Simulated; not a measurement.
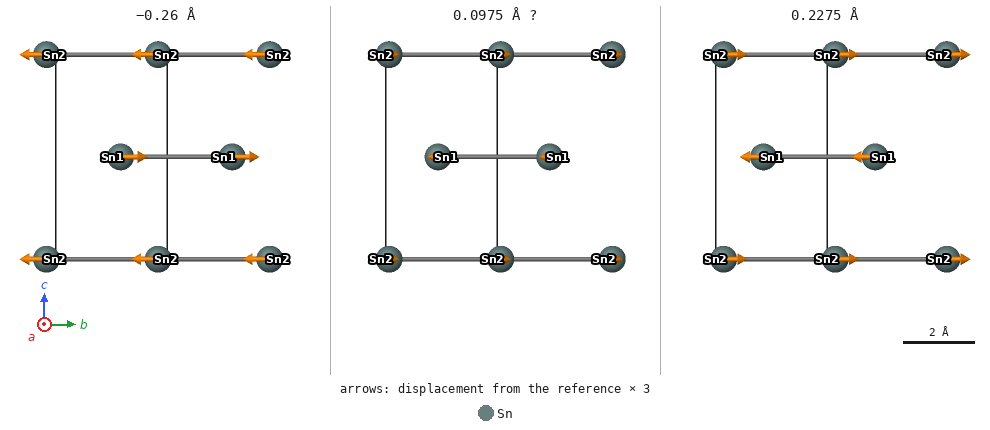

A crystal of Sn (I4/mmm): a normal mode of wave vector (1/2, 1/2, 1/2) of the primitive cell, folded into a doubled cell, (one arbitrary combination within a set of 2 degenerate modes) is frozen in with the cell fixed, the amplitude being the largest displacement of an atom. The picture is a ball-and-stick view of the cell of the calculation, repeated 3 × 2 × 1 with one cell outlined, seen along the a axis. Orange arrows: displacements from the reference.

The calculation used DFT r2SCAN, scalar-relativistic, plane waves, PAW. Set-up: plane-wave cutoff 500 eV; k-point mesh 16 × 16 × 8; occupations gaussian; smearing width 0.15 eV; no spin polarisation. Energies (free energies at the smearing named) are counted from the cell as listed in its source, which wasn't relaxed.

```csv
largest displacement (Å),E − E(ref) (meV/cell)
−0.2600,−86.9
−0.1300,−28.1
0.0000,0.0
0.0325,−1.9
0.0650,−7.6
0.0975,?
0.1625,−41.4
0.1950,−55.9
0.2275,−71.3
```

Question: Estimate the missing energy from the other rows, and compare with the calculation.

Answer: A straight line between the two neighbours gives −18.9 meV/cell. A cubic through the four nearest rows (0.0325, 0.0650, 0.1625, 0.1950) gives, with Lagrange weights, (−0.3000)(−1.9) + (1.0000)(−7.6) + (0.5000)(−41.4) + (−0.2000)(−55.9) = −16.5 meV/cell. The calculation gives −16.6 meV/cell, so the cubic is 0.1 meV/cell too high and the straight line 2.3 meV/cell too low, as the curve bends downwards here.

The whole profile:

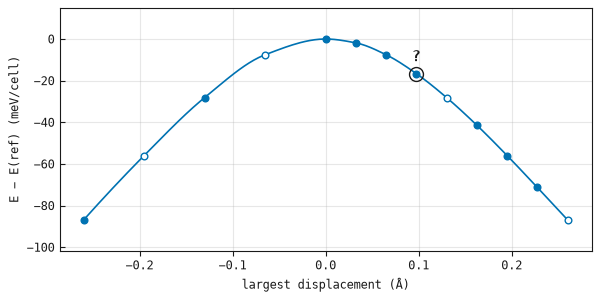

Wall-clock times, where recorded: r2SCAN single point (9 runs, 2 atoms), 15 to 35 s each; r2SCAN phonon run, 91 s. They ran on 2 threads of Arm Neoverse V1. Launch command: `dft run input.yaml --threads 2 --pin off --max-ram 5120MiB --backend cpu --events-out ev --progress --plain --runs-dir out`. This isn't a like-for-like benchmark. The hosts were shared with other jobs. The program was a development build.
